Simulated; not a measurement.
**Run report: TiO2, geometry relaxation (part 1 of 3)**

System: TiO2 (12 atoms in the cell).
Method: DFT, PBEsol, plane waves, PAW, no spin polarisation.

The structure derives from a Materials Project entry. The geometry comes from this level: PBE. Figures and captions count atoms from 1; the log counts them from 0 in places.

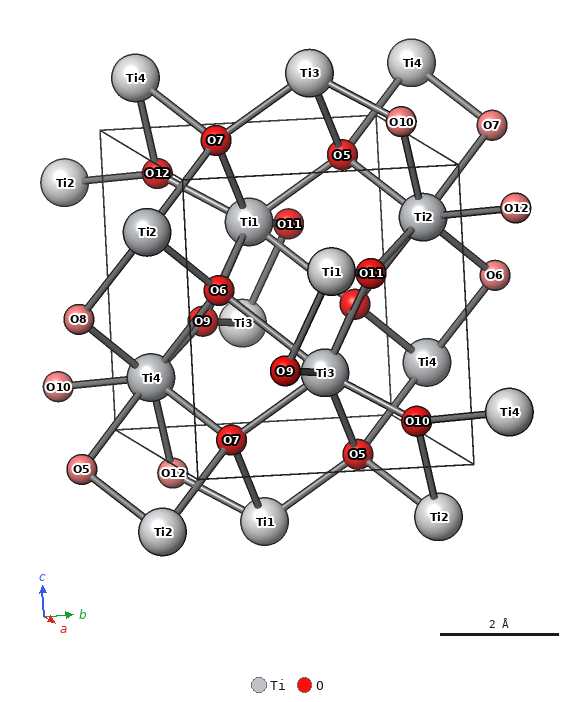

The structure as given in the input (ball-and-stick view of the cell of the calculation, seen slightly off an axis; neighbours outside the cell are drawn fainter; atoms are numbered from 1 in the order of the input). An atom can appear more than once, as a periodic image.

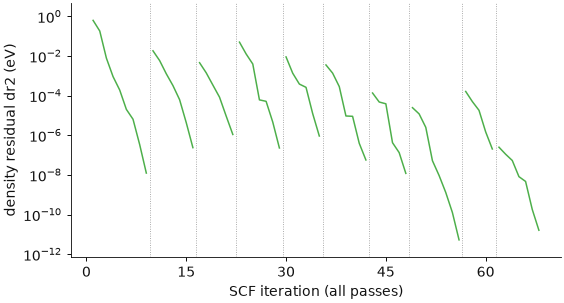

Convergence of the self-consistent field: density residual dr2 against the SCF iteration. The dotted lines part the SCF passes of the relaxation: geometry steps, rejected trials and re-solves on a re-selected basis. The 10 passes take 5 to 9 iterations each, 68 in all.

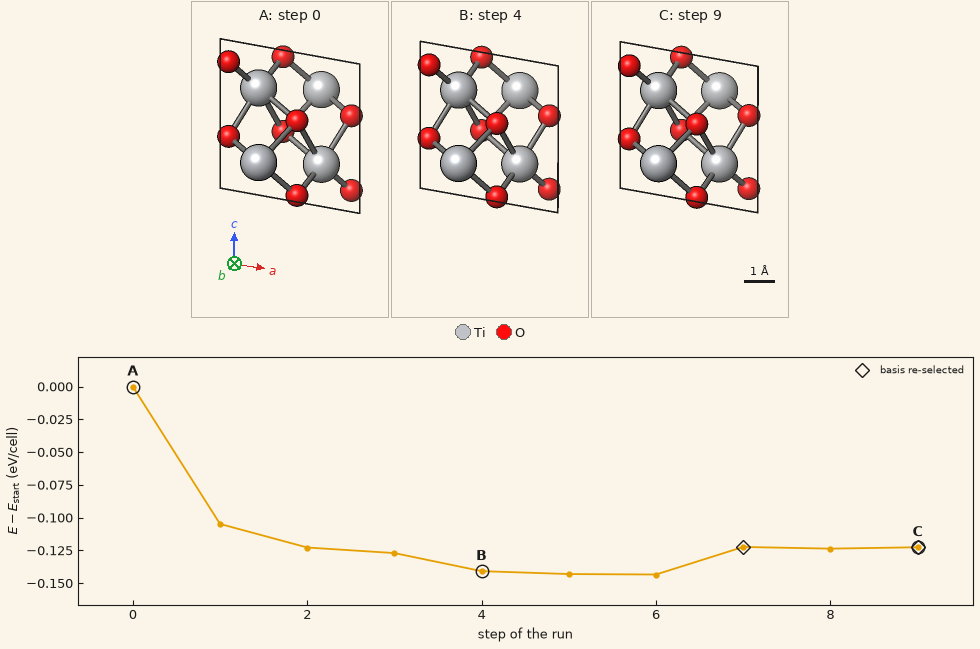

Frames of the relaxation (ball-and-stick view of the cell of the calculation, along the b axis) above the curves, on which the letters mark them (the first geometry is step 0 here and step 1 in the log).

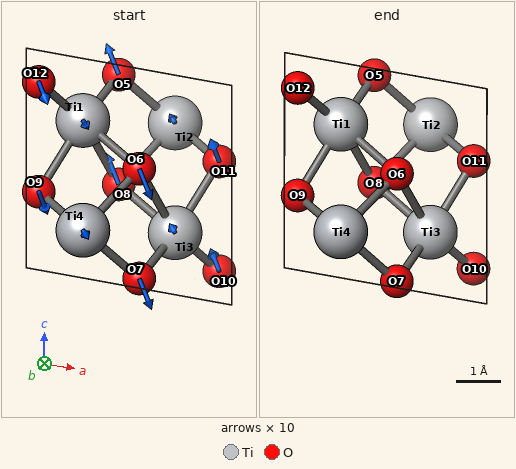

Before (left) and after (right) the relaxation, at one scale (ball-and-stick view of the cell of the calculation, along the b axis). The blue arrows give the displacements (without the part carried along by the change of the cell), magnified 10 times. The largest moves relative to the cell, 0.080 Å, are those of O5, O6, O7 and O8. Largest moves by element: O 0.080 Å, Ti 0.031 Å. Cell: a 4.855 → 4.781 Å (−1.5 %), b 4.905 → 4.861 Å (−0.9 %), c 5.105 → 5.003 Å (−2.0 %), β 100.3° → 100.1°. Volume −4.3 %. Among the contacts that change: Ti1–O8 2.307 → 2.185 Å, Ti1–O7 2.138 → 2.089 Å, Ti1–O11 1.992 → 1.959 Å, Ti1–O9 2.040 → 2.020 Å. Among the angles that change: Ti1–O6–Ti2 109.8° → 106.5°, Ti3–O6–Ti4 94.2° → 97.0°, Ti2–O6–Ti3 133.5° → 136.1°. The space group stays P2_1/c (No. 14). After 7 geometry steps the energy has fallen by 0.124 eV per cell of the calculation. The largest force component goes from 0.084 to 0.0008 eV/Å. The pressure goes from −7.58 to −0.03 GPa. The energy change given includes the shifts at the re-selections in mid-walk, which come without any move. A last SCF at the same geometry on a re-selected plane-wave basis shifts the energy by +1.1 meV per cell of the calculation. (Atoms are counted from 1 in the order of the input.)

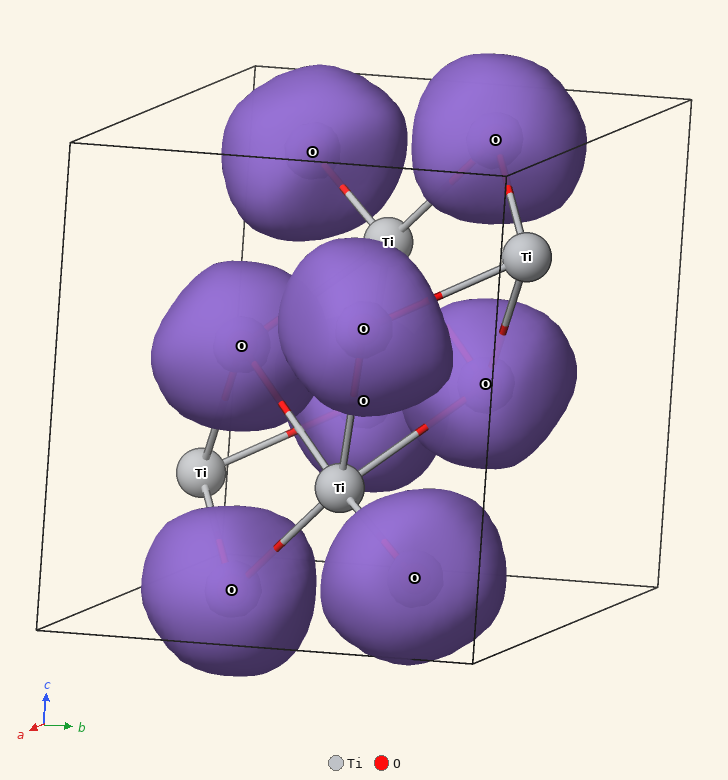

Isosurface of the electron localisation function at 0.6 (purple), seen slightly off an axis. Core shells and regions of very low density are left out. Sticks mark near contacts. The outline is the cell set on symmetry axes. Values along some short contacts: Ti–O (1.87 Å): the ELF is about 0.25 at the midpoint. Ti–O (1.96 Å): the ELF is about 0.25 at the midpoint. In a PAW calculation such maps are meaningful between the atoms, not at the nuclei.

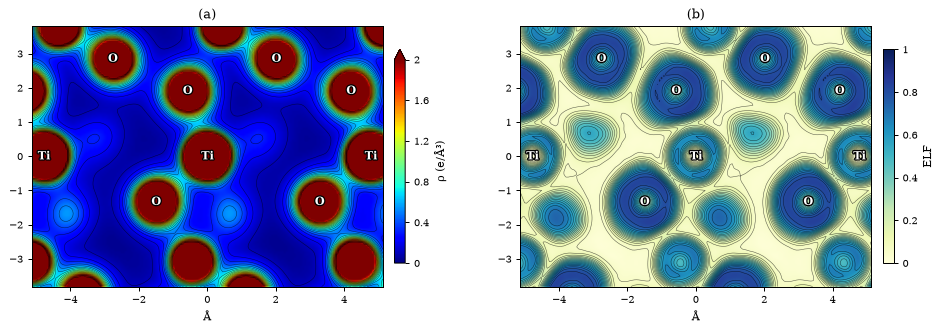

(a) valence pseudo-density; (b) electron localisation function on the (011) plane of the conventional cell. Atoms in the plane: Ti and O. Ti–O (2.00 Å): the density is about 0.66 e/Å³ at the midpoint; the ELF is about 0.25 at the midpoint. Away from the nuclei the density in this plane falls to 0.03 e/Å³ at its lowest. The strong features right at Ti lie inside the PAW spheres (semicore, d or f shells) and say nothing about bonding.

The input and output of the run follow.

Input file
```yaml
crystal:
  lattice:
    - [4.8552344192, 0.0, -0.0196577601]
    - [0.0, 4.9052191295, 0.0]
    - [-0.8907979812, 0.0, 5.0262941108]
  atoms:
    - { symbol: Ti, position: [0.2756319887, 0.4417784005, 0.7175130939] }
    - { symbol: Ti, position: [0.7243680113, 0.9417784005, 0.7824869061] }
    - { symbol: Ti, position: [0.7243680113, 0.5582215995, 0.2824869061] }
    - { symbol: Ti, position: [0.2756319887, 0.0582215995, 0.2175130939] }
    - { symbol: O, position: [0.4501167368, 0.7413325283, 0.9556901393] }
    - { symbol: O, position: [0.5498832632, 0.2413325283, 0.5443098607] }
    - { symbol: O, position: [0.5498832632, 0.2586674717, 0.0443098607] }
    - { symbol: O, position: [0.4501167368, 0.7586674717, 0.4556901393] }
    - { symbol: O, position: [0.0606874356, 0.3186720294, 0.35667749] }
    - { symbol: O, position: [0.9393125644, 0.8186720294, 0.14332251] }
    - { symbol: O, position: [0.9393125644, 0.6813279706, 0.64332251] }
    - { symbol: O, position: [0.0606874356, 0.1813279706, 0.85667749] }
kpoints:
  mp_grid: { grid: [6, 6, 6] }
hamiltonian:
  xc: pbesol
scf:
  occupations: { method: fermi_dirac, width: 0.02 }
relax:
  f_tol: 0.005
  cell: {}
output:
  write_density: true
  write_potential: true
  elf: true
  volumetric_format: npy
```

The program's output
```
Engine: dft, x86_64-unknown-linux-gnu
Pseudopotentials: kind: paw
Pseudopotential: Ti, paw, valence charge 12, recommended cutoff 420 eV (normal), Ti.paw
Pseudopotential: O, paw, valence charge 6, recommended cutoff 420 eV (normal), O.paw
Functional definition: PBEsol
  exchange = pbesol_x
  correlation = pbesol_c
Crystal: 12 atoms, lattice volume = 119.620 Å³
Basis set: ecut = 420 eV, 2345 PW (Γ), exchange–correlation on 72×72×72 points (8 copies of the dense FFT grid, shifted against one another)
Bands: 60, of which v1, the nominal top of the filled ones, is band 48 counted from 1 (47 counted from 0)
Symmetry: 4 space group operations
Space group: P21/c (ITA 14), of the structure as read, at distance tolerance 4.9e-5 Å
k-points: 80 of 216
Non-local potential: Ti, projectors of the file, l = 0: 3, l = 1: 2, l = 2: 3, l = 3: 1
Non-local potential: O, projectors of the file, l = 0: 2, l = 1: 2, l = 2: 1
PAW form: soft (Blöchl's): semilocal exchange-correlation on the pseudo side does not see the compensation charge
PAW frozen core: Ti, regenerated for the run's functional, and the local potential with it (the file was generated under x = pbe(κ = 0.804, μ = 0.2195149727645171), c = pbe(β = 0.06672455060314922))
PAW frozen core: O, regenerated for the run's functional, and the local potential with it (the file was generated under x = pbe(κ = 0.804, μ = 0.2195149727645171), c = pbe(β = 0.06672455060314922))
PAW one-centre angular grid: Ti, 590 points (default); XC on 64 Gauss nodes
PAW one-centre angular grid: O, 110 points (default); XC on 64 Gauss nodes
Initial density: superposition of atomic densities (neutral atoms: chi_scale 0, normalization atom), corrected by the library's trained network
Initial wavefunctions: pseudopotential atomic-orbital guess
Functional: x = pbesol(κ = 0.804, μ = 0.12345679012345678), c = pbesol(β = 0.046)
SCF iter   1: F=—  HF=-14399.153021 eV  |F-HF|=—  |Δ(HF+E_count)|=         —  Δρ=2.42e-2  dr2=6.29e-1  ethr=1.77e-3  ⟨swp⟩=6.0  Hψ=18139  notcnv=0
preconditioner: auto → Resta (q_TF=auto, 2.630 Å⁻¹)  ε∞=9.0  [insulator: Δε(μ)=2.092 eV  Ē_g=9.592 eV  σ=0.020 eV  W_gap=1.00  n_scr=32 (ndim 8)  ℏωp=27.2 eV  f_vac=0.026  D(μ)=0.00/eV (n_scr^D=0)  ε∞_Penn≈9.0]
SCF iter   2: F=—  HF=-14399.069334 eV  |F-HF|=—  |Δ(HF+E_count)|=   8.37e-2  Δρ=1.31e-2  dr2=1.83e-1  ethr=6.55e-4  ⟨swp⟩=2.1  Hψ=8372  notcnv=0  defer=532
SCF iter   3: F=—  HF=-14399.038715 eV  |F-HF|=—  |Δ(HF+E_count)|=   3.06e-2  Δρ=3.24e-3  dr2=7.79e-3  ethr=1.91e-4  ⟨swp⟩=2.2  Hψ=6638  notcnv=0  defer=532
SCF iter   4: F=—  HF=-14399.038446 eV  |F-HF|=—  |Δ(HF+E_count)|=   2.69e-4  Δρ=8.68e-4  dr2=9.14e-4  ethr=8.11e-6  ⟨swp⟩=2.0  Hψ=8236  notcnv=0  defer=532
SCF iter   5: F=—  HF=-14399.037811 eV  |F-HF|=—  |Δ(HF+E_count)|=   6.35e-4  Δρ=4.72e-4  dr2=1.92e-4  ethr=9.52e-7  ⟨swp⟩=2.0  Hψ=6151  notcnv=0  defer=532
SCF iter   6: F=—  HF=-14399.038111 eV  |F-HF|=—  |Δ(HF+E_count)|=   3.00e-4  Δρ=1.09e-4  dr2=2.03e-5  ethr=2.00e-7  ⟨swp⟩=2.0  Hψ=6398  notcnv=0  defer=532
SCF iter   7: F=—  HF=-14399.038345 eV  |F-HF|=—  |Δ(HF+E_count)|=   2.34e-4  Δρ=7.40e-5  dr2=6.46e-6  ethr=2.12e-8  ⟨swp⟩=3.0  Hψ=8979  notcnv=0  defer=532
SCF iter   8: F=—  HF=-14399.038345 eV  |F-HF|=—  |Δ(HF+E_count)|=   4.01e-7  Δρ=1.63e-5  dr2=3.41e-7  ethr=6.73e-9  ⟨swp⟩=2.0  Hψ=5994  notcnv=0  defer=532
SCF iter   9: F=-14399.038345 eV  HF=-14399.038345 eV  |F-HF|=1.62e-9  |Δ(HF+E_count)|=   7.12e-8  Δρ=2.83e-6  dr2=1.24e-8  ethr=1.04e-10  ⟨swp⟩=10.9  Hψ=50666  notcnv=0
SCF 1 converged in 9 iterations: F = -14399.038345 eV  dr2 = 1.24e-8
  greatest PAW one-centre occupation: 0.999 electrons in one spin orbital (limit 2), on the Ti atom at site 3 (counted from 0), in its partial waves of l = 0
relax step   1: F+E_penalty+E_count = -14399.03834516 eV  Δ(F+E_penalty+E_count) = +0.000e0 eV  max|allowed force component| = 8.403e-2 eV/Å  Δτ_max = 0.0000 Å  P = -7.576 GPa  Ω = 119.620 Å³  (9 SCF iters, dr2 threshold 1.00e-7 eV, accepted)
Crystal: 12 atoms, lattice volume = 116.600 Å³
Basis set: ecut = 420 eV, 2283 PW (Γ), exchange–correlation on 72×72×72 points (8 copies of the dense FFT grid, shifted against one another)
Initial density: handed on by an earlier stage of this run
Initial wavefunctions: those handed on with the density
iter 1 solved again at ethr=1.84e-5 eV; its pass at ethr=3.10e-3 eV (dr2=1.76e-2 eV) is discarded
SCF iter   1: F=—  HF=-14399.146451 eV  |F-HF|=—  |Δ(HF+E_count)|=         —  Δρ=4.36e-3  dr2=1.83e-2  ethr=1.84e-5  ⟨swp⟩=2.0  Hψ=25660  notcnv=0
preconditioner: auto → Resta (q_TF=auto, 2.641 Å⁻¹)  ε∞=8.7  [insulator: Δε(μ)=2.402 eV  Ē_g=9.938 eV  σ=0.020 eV  W_gap=1.00  n_scr=32 (ndim 8)  ℏωp=27.5 eV  f_vac=0.018  D(μ)=0.00/eV (n_scr^D=0)  ε∞_Penn≈8.7]
SCF iter   2: F=—  HF=-14399.143862 eV  |F-HF|=—  |Δ(HF+E_count)|=   2.59e-3  Δρ=2.15e-3  dr2=5.88e-3  ethr=1.84e-5  ⟨swp⟩=2.1  Hψ=8335  notcnv=0
SCF iter   3: F=—  HF=-14399.143476 eV  |F-HF|=—  |Δ(HF+E_count)|=   3.85e-4  Δρ=9.96e-4  dr2=1.27e-3  ethr=6.13e-6  ⟨swp⟩=2.0  Hψ=7615  notcnv=0
SCF iter   4: F=—  HF=-14399.143327 eV  |F-HF|=—  |Δ(HF+E_count)|=   1.50e-4  Δρ=4.22e-4  dr2=3.23e-4  ethr=1.33e-6  ⟨swp⟩=2.4  Hψ=6839  notcnv=0
SCF iter   5: F=—  HF=-14399.143127 eV  |F-HF|=—  |Δ(HF+E_count)|=   1.99e-4  Δρ=2.29e-4  dr2=6.28e-5  ethr=3.37e-7  ⟨swp⟩=2.0  Hψ=6625  notcnv=0
SCF iter   6: F=—  HF=-14399.143130 eV  |F-HF|=—  |Δ(HF+E_count)|=   2.80e-6  Δρ=6.73e-5  dr2=4.35e-6  ethr=6.55e-8  ⟨swp⟩=2.0  Hψ=6887  notcnv=0
SCF iter   7: F=-14399.143134 eV  HF=-14399.143134 eV  |F-HF|=8.95e-8  |Δ(HF+E_count)|=   3.70e-6  Δρ=1.35e-5  dr2=2.38e-7  ethr=1.25e-9  ⟨swp⟩=9.2  Hψ=32637  notcnv=0
SCF 2 converged in 7 iterations: F = -14399.143134 eV  dr2 = 2.38e-7
relax step   2: F+E_penalty+E_count = -14399.14313387 eV  Δ(F+E_penalty+E_count) = -1.048e-1 eV  max|allowed force component| = 9.474e-2 eV/Å  Δτ_max = 0.0126 Å  P = -1.971 GPa  Ω = 116.600 Å³  energy of the carried Pulay correction = +1.625e-2 eV  (7 SCF iters, dr2 threshold 1.20e-6 eV, accepted)
Crystal: 12 atoms, lattice volume = 115.377 Å³
Basis set: ecut = 420 eV, 2259 PW (Γ), exchange–correlation on 72×72×72 points (8 copies of the dense FFT grid, shifted against one another)
iter 1 solved again at ethr=5.03e-6 eV; its pass at ethr=3.10e-3 eV (dr2=4.83e-3 eV) is discarded
SCF iter   1: F=—  HF=-14399.161415 eV  |F-HF|=—  |Δ(HF+E_count)|=         —  Δρ=2.32e-3  dr2=4.60e-3  ethr=5.03e-6  ⟨swp⟩=2.4  Hψ=23163  notcnv=0
preconditioner: auto → Resta (q_TF=auto, 2.646 Å⁻¹)  ε∞=8.7  [insulator: Δε(μ)=2.388 eV  Ē_g=9.996 eV  σ=0.020 eV  W_gap=1.00  n_scr=32 (ndim 8)  ℏωp=27.7 eV  f_vac=0.020  D(μ)=0.00/eV (n_scr^D=0)  ε∞_Penn≈8.7]
SCF iter   2: F=—  HF=-14399.161192 eV  |F-HF|=—  |Δ(HF+E_count)|=   2.24e-4  Δρ=1.20e-3  dr2=1.42e-3  ethr=4.79e-6  ⟨swp⟩=2.0  Hψ=8308  notcnv=0
SCF iter   3: F=—  HF=-14399.161405 eV  |F-HF|=—  |Δ(HF+E_count)|=   2.13e-4  Δρ=6.23e-4  dr2=3.43e-4  ethr=1.48e-6  ⟨swp⟩=2.0  Hψ=7611  notcnv=0
SCF iter   4: F=—  HF=-14399.161114 eV  |F-HF|=—  |Δ(HF+E_count)|=   2.91e-4  Δρ=2.53e-4  dr2=8.39e-5  ethr=3.57e-7  ⟨swp⟩=2.5  Hψ=7424  notcnv=0
SCF iter   5: F=—  HF=-14399.161106 eV  |F-HF|=—  |Δ(HF+E_count)|=   7.66e-6  Δρ=8.49e-5  dr2=9.36e-6  ethr=8.74e-8  ⟨swp⟩=2.0  Hψ=6527  notcnv=0
SCF iter   6: F=-14399.161108 eV  HF=-14399.161108 eV  |F-HF|=6.40e-7  |Δ(HF+E_count)|=   1.12e-6  Δρ=3.18e-5  dr2=1.10e-6  ethr=1.25e-9  ⟨swp⟩=10.3  Hψ=44803  notcnv=0
SCF 3 converged in 6 iterations: F = -14399.161108 eV  dr2 = 1.10e-6
relax step   3: F+E_penalty+E_count = -14399.16110818 eV  Δ(F+E_penalty+E_count) = -1.797e-2 eV  max|allowed force component| = 8.884e-2 eV/Å  Δτ_max = 0.0108 Å  P = +0.455 GPa  Ω = 115.377 Å³  energy of the carried Pulay correction = +2.295e-2 eV  (6 SCF iters, dr2 threshold 1.20e-6 eV, accepted)
Crystal: 12 atoms, lattice volume = 114.750 Å³
Basis set: ecut = 420 eV, 2247 PW (Γ), exchange–correlation on 72×72×72 points (8 copies of the dense FFT grid, shifted against one another)
iter 1 solved again at ethr=5.09e-5 eV; its pass at ethr=3.10e-3 eV (dr2=4.89e-2 eV) is discarded
```

The PBEsol relaxation behind this (12 atoms in its input) took 18 s (wall time) on one NVIDIA H100 GPU, with 2 threads of AMD EPYC 7R13 (Zen 3). The host was shared, so the time is rough. The program was a development build.
